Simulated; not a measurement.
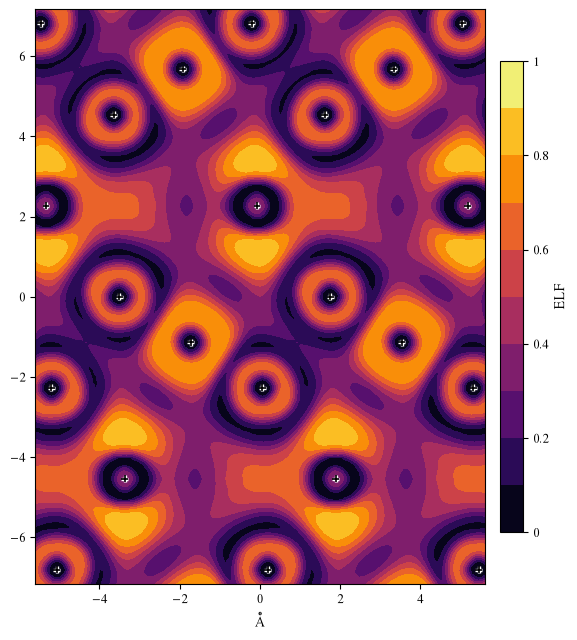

The ELF on a plane through atoms (crosses mark nuclei in the plane).

These are results of DFT PBEsol, scalar-relativistic, plane waves, PAW, not measurements.

Candidates:
A. Ti2AlC, a = 5.26 Å, b = 3.04 Å, c = 13.64 Å, α = 90.00°, β = 91.72°, γ = 90.00°. Space group C2/m; a structure from a database of computed crystals, not necessarily the ambient phase; changed on purpose from its base cell (strain -0.0300 x Voigt [0, 0, 0, 1, 0, 0], atoms carried along); computed without spin polarisation.
B. W2N, a = 2.80 Å, b = 2.80 Å, c = 17.45 Å, α = 90.00°, β = 90.00°, γ = 120.00°. Space group P-3m1; a structure from a database of computed crystals, not necessarily the ambient phase; computed without spin polarisation.

> Which system is this?

Candidate A: Ti2AlC on the (010) plane of the conventional cell, which holds Ti, Al and C. Ti–C (2.06 Å): the ELF peaks at about 0.75 in the valence shell of C, 0.7 Å from its nucleus, and is about 0.25 at the midpoint. Ti–Ti (2.83 Å): the ELF is about 0.20 at the midpoint: no shared electron pair shows on this line.

Timing: of two timed runs behind this (PBEsol single point; inputs of 8 to 9 atoms), the shorter took 13 s of wall time and the longer 17 s, on 2 threads of AMD EPYC 9R45 (Zen 5) or Intel Xeon Platinum 8488C (Sapphire Rapids). The hosts were shared, and the program was a development build.
